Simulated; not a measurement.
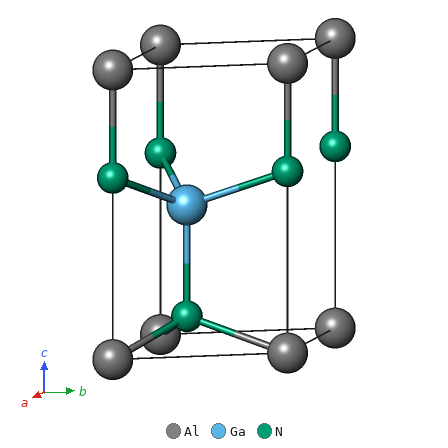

System: AlGaN₂, space group P3m1 (No. 156). The picture shows the cell.

Starting cell:
```xyz
4
Lattice="3.1194 0.0000 0.0000 -1.5597 2.7015 0.0000 0.0000 0.0000 5.0521" Properties=species:S:1:pos:R:3 pbc="T T T"
Al    0.0000    0.0000    5.0496
Ga    1.5597    0.9005    2.5119
N     1.5597    0.9005    0.5701
N     0.0000    0.0000    3.1668
```

Method: energy, stress and cell of a relaxed crystal along a series of strains, atoms and what the cell freedom names relaxed within the symmetry; plane waves with PAW datasets, Γ-centred k mesh; energies extrapolated to zero smearing. Level: LDA, no spin polarisation.

wave cutoff 420 eV; k mesh 12×12×6; occupations Gaussian; smearing width 0.02 eV; strain kind biaxial in the ab plane; cell freedom length and tilt of c free.

Describe the result: the energy change and band gap against strain. The strain takes the values −6, −4, −2, 0, 2, 4, 6 %.

The energy rises on both sides of the starting structure, which is therefore the lowest of these points. The energy change is 126 meV/atom at strain −6 % and 98 meV/atom at 6 %; the lowest computed point is at strain 0 % (0 meV/atom), in a single well. The band gap stays open and runs from 3.020 eV at strain −6 % to 2.145 eV at 6 %, with its largest value, 3.154 eV, at −2 %.

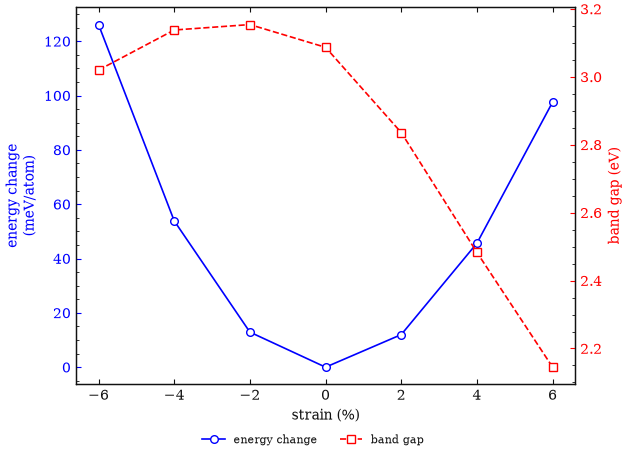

Wall-clock times with 4 atoms in the input: LDA single point, 12 s; LDA cell relaxation (6 runs), 1.8 to 2.3 min each. They ran on one thread of Intel Xeon at 2.5 GHz (Skylake/Cascade Lake). Launch command: `dft run input.yaml --threads 1 --pin off --max-ram 2560MiB --backend cpu --events-out ev --progress --plain --runs-dir out`. Each time covers all that its run computed. The hosts were shared, so the times are rough. The program was a development build.
